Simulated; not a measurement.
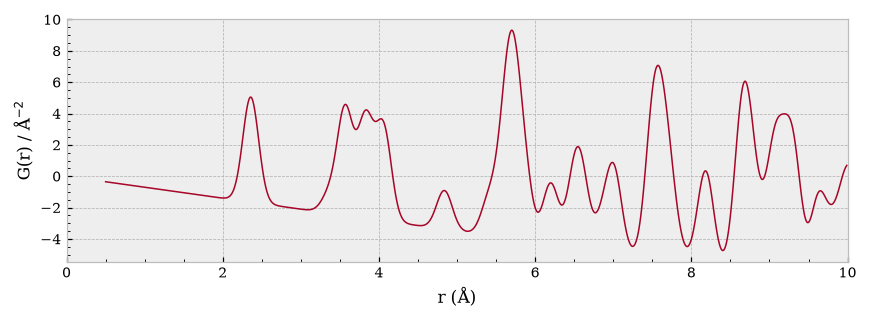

The curve is a calculated X-ray PDF: distances of the static structure, each pair weighted by the product of the atomic numbers (X-ray weights at Q = 0), broadened by Gaussians with σ = 0.10 Å. No termination ripples are included.

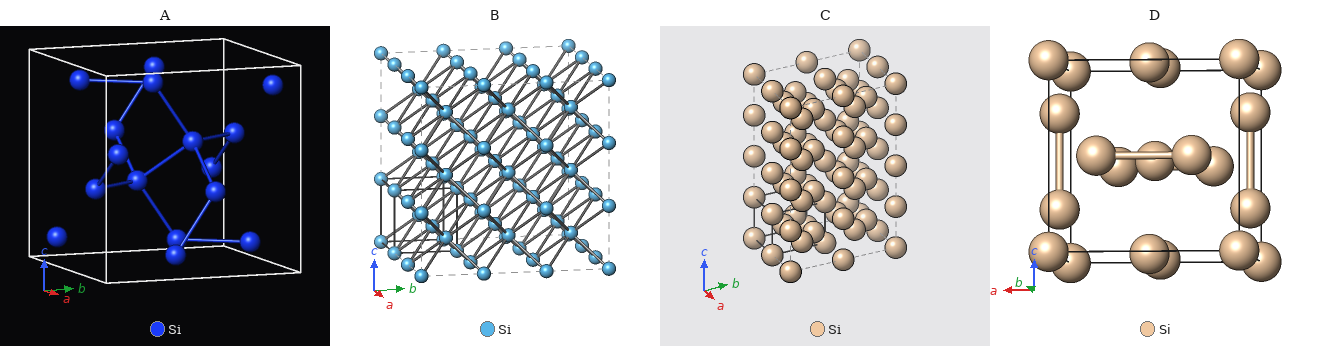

Candidate structures:

A. Si, a = 6.600 Å, b = 6.600 Å, c = 6.600 Å, α = 90.00°, β = 90.00°, γ = 90.00°, Ia-3

B. Si, a = 3.045 Å, b = 3.045 Å, c = 3.045 Å, α = 90.00°, β = 90.00°, γ = 90.00°, Im-3m

C. Si, a = 4.431 Å, b = 4.431 Å, c = 2.540 Å, α = 90.00°, β = 90.00°, γ = 120.00°, P6/mmm

D. Si, a = 4.851 Å, b = 4.851 Å, c = 4.851 Å, α = 90.00°, β = 90.00°, γ = 90.00°, Pm-3n

Origins: A, coordinates from a relaxation with DFT, PBEsol, plane waves (420 eV) with PAW, scalar-relativistic; B, coordinates from a relaxation with DFT, r2SCAN, plane waves (500 eV) with PAW, scalar-relativistic; the starting structure was generated, so it need not be a known form of this composition; C, the input geometry of an electronic-structure calculation (not necessarily at equilibrium); the starting structure was generated, so it need not be a known form of this composition; D, the geometry relaxed with the program, DFT, LDA (PW92), plane waves (420 eV) with PAW, scalar-relativistic; the starting structure was generated, so it need not be a known form of this composition.

Q: Which candidate gives this PDF?

A: Candidate A, Si, Ia-3 (first clear peaks at 2.36 Å (Si–Si) and 3.57 Å (Si–Si)). The others: C would give first clear peaks at 2.55 Å (Si–Si) and 2.85 Å (Si–Si); B would give first clear peaks at 2.64 Å (Si–Si) and 3.05 Å (Si–Si); D would give first clear peaks at 2.71 Å (Si–Si) and 2.95 Å (Si–Si).

Run times: 4 timed runs behind this took 2.5 to 14 s of wall time each, on 1 to 4 threads of Arm Neoverse V1 or Intel Xeon Platinum 8259CL (Skylake/Cascade Lake), where recorded. For example: PBEsol relaxation (8 atoms), 2.5 s on 4 threads; r2SCAN relaxation, 10 s on one thread. Launch command of the longest: `dft run input.yaml --threads 1 --pin off --max-ram 3584MiB --backend cpu --events-out ev --progress --plain --runs-dir out`. Each time covers all that its run computed. Some hosts were shared with other jobs. The program was a development build.
